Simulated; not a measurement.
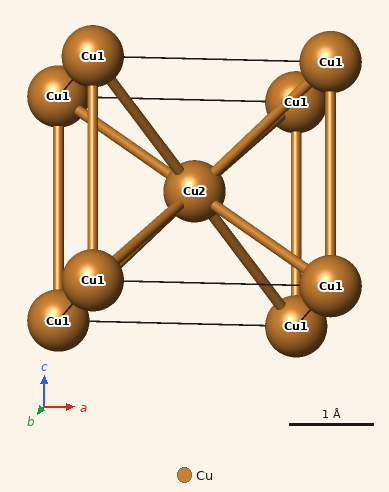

The structure (ball-and-stick view of the cell of the calculation, seen at an oblique angle; atoms are numbered from 1 in the order of the input). An atom can appear more than once, as a periodic image.

## Cu: a changed input and its effect

System: Cu (2 atoms in the cell).
Method of run 1: DFT r2SCAN, scalar-relativistic, plane waves, PAW, no spin polarisation.

The structure derives from a Materials Project entry. Text and figures count atoms from 1; the logs count them from 0 in places.

**Input file, run 1**
```yaml
crystal:
  lattice:
    - [2.8664283932, 0.0, 0.0]
    - [0.0, 2.8664283932, 0.0]
    - [0.0, 0.0, 2.711241768]
  atoms:
    - { symbol: Cu, position: [0.0, 0.0, 0.0] }
    - { symbol: Cu, position: [0.5, 0.5, 0.5] }
basis:
  ecutwfc: 500
kpoints:
  mp_grid: { grid: [18, 18, 18] }
hamiltonian:
  xc: r2scan
scf:
  occupations: { method: gaussian, width: 0.1 }
output:
  forces: true
  stress: true
  eigenvalues: true
```

Launched with:
```bash
dft run input.yaml --threads 1 --pin off --max-ram 2560MiB --backend cpu --events-out ev --progress --plain --runs-dir out
```

Hardware: 1 thread of Intel Xeon @ 2.50GHz (Skylake/Cascade Lake), 189 GiB of memory available, shared host.

**Output, shortened to warnings, some set-up lines, iterations and results (run 1)**
```
Basis set: ecut = 500 eV, 577 PW (Γ), exchange–correlation on 96×96×80 points (64 copies of the dense FFT grid, shifted against one another)
Symmetry: 32 space group operations
k-points: 550 of 5832
Initial density: superposition of atomic densities (neutral atoms: chi_scale 0, normalization atom), corrected by the library's trained network
[...]
SCF iter   1: F=—  HF=-13262.429467 eV  |F-HF|=—  |Δ(HF+E_count)|=         —  Δρ=3.95e-2  dr2=1.88e-1  dr2_τ=1.33e-3  ethr=1.77e-3  ⟨swp⟩=5.0  Hψ=46390  notcnv=0
SCF iter   2: F=—  HF=-13262.407592 eV  |F-HF|=—  |Δ(HF+E_count)|=   2.19e-2  Δρ=9.62e-3  dr2=6.67e-3  dr2_τ=2.28e-3  ethr=4.96e-4  ⟨swp⟩=2.0  Hψ=24735  notcnv=0  defer=84
SCF iter   3: F=—  HF=-13262.396269 eV  |F-HF|=—  |Δ(HF+E_count)|=   1.13e-2  Δρ=6.37e-3  dr2=5.93e-3  dr2_τ=4.86e-5  ethr=1.76e-5  ⟨swp⟩=2.0  Hψ=25127  notcnv=0  defer=84
SCF iter   4: F=—  HF=-13262.394502 eV  |F-HF|=—  |Δ(HF+E_count)|=   1.77e-3  Δρ=7.26e-4  dr2=2.84e-5  dr2_τ=4.55e-6  ethr=1.56e-5  ⟨swp⟩=2.3  Hψ=17644  notcnv=0  defer=84
SCF iter   5: F=—  HF=-13262.394588 eV  |F-HF|=—  |Δ(HF+E_count)|=   8.60e-5  Δρ=1.43e-4  dr2=7.17e-7  dr2_τ=1.06e-7  ethr=7.47e-8  ⟨swp⟩=2.0  Hψ=23694  notcnv=0  defer=84
SCF iter   6: F=—  HF=-13262.394596 eV  |F-HF|=—  |Δ(HF+E_count)|=   7.86e-6  Δρ=3.13e-5  dr2=4.68e-8  dr2_τ=4.55e-9  ethr=2.63e-10  ⟨swp⟩=6.7  Hψ=60812  notcnv=0
SCF iter   7: F=-13262.394596 eV  HF=-13262.394596 eV  |F-HF|=8.55e-11  |Δ(HF+E_count)|=   1.50e-7  Δρ=2.40e-6  dr2=8.64e-10  dr2_τ=1.75e-11  ethr=1.23e-10  ⟨swp⟩=5.0  …
SCF 1 converged in 7 iterations: F = -13262.394596 eV  dr2 = 8.64e-10
SCF converged after 7 iterations
Free energy (F): -13262.394596 eV
Harris-Foulkes:  -13262.394596 eV  (|F-HF|=8.55e-11)
Internal energy: -13262.391205 eV  (E = F + TS)
E sigma→0 (E₀):  -13262.392901 eV
Entropy (-TS):   -0.003391 eV (-1.696 meV/atom)
Fermi energy:    17.861405 eV
--- Per-component energies (eV) ---
  E_band       = -729.896764
  E_kinetic    = 600.773122
  E_local      = -7904.883103  (includes V_loc(G=0)·N_el)
  E_nonlocal   = 790.628125
  E_hartree    = 3498.781956
  E_xc         = -168.349143
  E_vxc        = -250.481718  (∫ρ·V_xc dr)
  E_paw        = -3355.893071  (= ΣΔE_a)
  E_vpaw       = -981.533927  (= ΣTr[D̂ρ^β])
  E_aug_tail   = 0.000302  (compensation charges beyond the density's cutoff)
  E_vtau       = 18.039353  (kinetic-family band-sum trace: ∫τ·v_τ [+ j·A + Jᵃ·Aᵃ] dr)
  E_ewald      = -6722.847177
  E_core_change = -0.602216  (= ΣΔE_core)
  E_smearing   = -0.003391  (= −TS)
  E_closure    = -0.000000  (closes the sum)
  Σ components = -13262.394596   (vs F -13262.394596, Δ=0.00e0)
--- Forces (eV/Å), atoms counted from 1 ---
  atom   1  Cu     0.00000000    -0.00000000    -0.00000000
  atom   2  Cu     0.00000000    -0.00000000    -0.00000000
  max |Σ_I F_I| component: 5.21e-29 eV/Å
--- Stress (GPa, compression-positive) ---
        5.284266      -0.000000      -0.000000
        0.000000       5.284266      -0.000000
       -0.000000      -0.000000       5.264018
  P = ⅓ Tr σ = 5.2775 GPa (52.775 kbar)
```

For run 2 the input was changed thus:
```diff
-    - [2.8664283932, 0.0, 0.0]
-    - [0.0, 2.8664283932, 0.0]
-    - [0.0, 0.0, 2.711241768]
+    - [2.8953822153, 0.0, 0.0]
+    - [0.0, 2.8953822153, 0.0]
+    - [0.0, 0.0, 2.7386280485]
```

What does this change do to the results?

With the same functional and potentials, run 2 lies 5.5 meV per atom lower. The pressure goes from 5.28 to 0.04 GPa. The volume per atom goes from 11.14 to 11.48 Å³. The cell is scaled evenly with the atoms at fixed fractional positions, so −ΔP/Δ ln V estimates the bulk modulus midway between the two volumes: about 170 GPa. The number of SCF iterations is the same.

**Output, shortened to warnings, some set-up lines, iterations and results (run 2)**
```
Basis set: ecut = 500 eV, 577 PW (Γ), exchange–correlation on 96×96×80 points (64 copies of the dense FFT grid, shifted against one another)
Symmetry: 32 space group operations
k-points: 550 of 5832
Initial density: superposition of atomic densities (neutral atoms: chi_scale 0, normalization atom), corrected by the library's trained network
[...]
SCF iter   1: F=—  HF=-13262.442235 eV  |F-HF|=—  |Δ(HF+E_count)|=         —  Δρ=3.98e-2  dr2=1.98e-1  dr2_τ=1.48e-3  ethr=1.77e-3  ⟨swp⟩=4.9  Hψ=46436  notcnv=0
SCF iter   2: F=—  HF=-13262.419777 eV  |F-HF|=—  |Δ(HF+E_count)|=   2.25e-2  Δρ=1.06e-2  dr2=8.81e-3  dr2_τ=2.35e-3  ethr=5.22e-4  ⟨swp⟩=2.1  Hψ=24771  notcnv=0  defer=83
SCF iter   3: F=—  HF=-13262.407275 eV  |F-HF|=—  |Δ(HF+E_count)|=   1.25e-2  Δρ=6.29e-3  dr2=6.01e-3  dr2_τ=4.92e-5  ethr=2.32e-5  ⟨swp⟩=2.0  Hψ=25130  notcnv=0  defer=83
SCF iter   4: F=—  HF=-13262.405465 eV  |F-HF|=—  |Δ(HF+E_count)|=   1.81e-3  Δρ=7.62e-4  dr2=3.47e-5  dr2_τ=4.11e-6  ethr=1.58e-5  ⟨swp⟩=2.2  Hψ=17810  notcnv=0  defer=83
SCF iter   5: F=—  HF=-13262.405565 eV  |F-HF|=—  |Δ(HF+E_count)|=   1.00e-4  Δρ=1.59e-4  dr2=1.04e-6  dr2_τ=1.03e-7  ethr=9.14e-8  ⟨swp⟩=2.0  Hψ=23511  notcnv=0  defer=83
SCF iter   6: F=—  HF=-13262.405574 eV  |F-HF|=—  |Δ(HF+E_count)|=   8.31e-6  Δρ=3.64e-5  dr2=9.09e-8  dr2_τ=4.05e-9  ethr=2.63e-10  ⟨swp⟩=6.7  Hψ=60827  notcnv=0
SCF iter   7: F=-13262.405574 eV  HF=-13262.405574 eV  |F-HF|=1.07e-10  |Δ(HF+E_count)|=   1.17e-7  Δρ=2.25e-6  dr2=7.80e-10  dr2_τ=1.46e-11  ethr=2.39e-10  ⟨swp⟩=5.0  …
SCF 1 converged in 7 iterations: F = -13262.405574 eV  dr2 = 7.80e-10
SCF converged after 7 iterations
Free energy (F): -13262.405574 eV
Harris-Foulkes:  -13262.405574 eV  (|F-HF|=1.07e-10)
Internal energy: -13262.402118 eV  (E = F + TS)
E sigma→0 (E₀):  -13262.403846 eV
Entropy (-TS):   -0.003456 eV (-1.728 meV/atom)
Fermi energy:    17.180032 eV
--- Per-component energies (eV) ---
  E_band       = -752.126508
  E_kinetic    = 599.966215
  E_local      = -8017.172496  (includes V_loc(G=0)·N_el)
  E_nonlocal   = 791.188034
  E_hartree    = 3544.202603
  E_xc         = -167.766213
  E_vxc        = -249.587084  (∫ρ·V_xc dr)
  E_paw        = -3356.599653  (= ΣΔE_a)
  E_vpaw       = -982.887261  (= ΣTr[D̂ρ^β])
  E_aug_tail   = 0.000313  (compensation charges beyond the density's cutoff)
  E_vtau       = 17.963360  (kinetic-family band-sum trace: ∫τ·v_τ [+ j·A + Jᵃ·Aᵃ] dr)
  E_ewald      = -6655.618705
  E_core_change = -0.602216  (= ΣΔE_core)
  E_smearing   = -0.003456  (= −TS)
  E_closure    = 0.000000  (closes the sum)
  Σ components = -13262.405574   (vs F -13262.405574, Δ=0.00e0)
--- Forces (eV/Å), atoms counted from 1 ---
  atom   1  Cu     0.00000000     0.00000000     0.00000000
  atom   2  Cu     0.00000000     0.00000000     0.00000000
  max |Σ_I F_I| component: 1.14e-28 eV/Å
--- Stress (GPa, compression-positive) ---
        0.073567       0.000000       0.000000
        0.000000       0.073567       0.000000
        0.000000       0.000000      -0.037265
  P = ⅓ Tr σ = 0.0366 GPa (0.366 kbar)
```

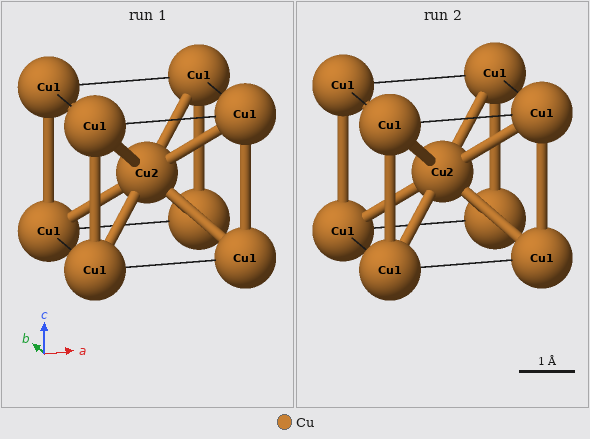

The two input geometries at one scale (ball-and-stick view of the cell of the calculation, seen slightly off an axis). The atoms keep their places relative to the cell (all moves are under 0.005 Å). Cell: a = b 2.866 → 2.895 Å (+1.0 %), c 2.711 → 2.739 Å (+1.0 %). Volume +3.1 %. Among the contacts that change: Cu1–Cu1 2.711 → 2.739 Å, Cu1–Cu2 2.438 → 2.463 Å.

**The two runs side by side**

| quantity | run 1 | run 2 |
| --- | --- | --- |
| outcome | converged | converged |
| free energy per atom (eV) | −6631.1973 | −6631.2028 |
| energy per atom, smearing taken to zero (eV) | −6631.1965 | −6631.2019 |
| gap on the mesh (eV) | 0.00 | 0.00 |
| pressure (GPa) | 5.28 | 0.04 |
| volume per atom (Å³) | 11.14 | 11.48 |
| largest force (eV/Å) | 0.000 | 0.000 |
| SCF iterations | 7 | 7 |
| irreducible k-points | 550 | 550 |
| plane waves at Γ | 577 | 577 |
| wall time (shared host) | 61 s | 64 s |

For run 1: The cell is under a pressure of 5.3 GPa at this level, so it is not at its volume of zero pressure.
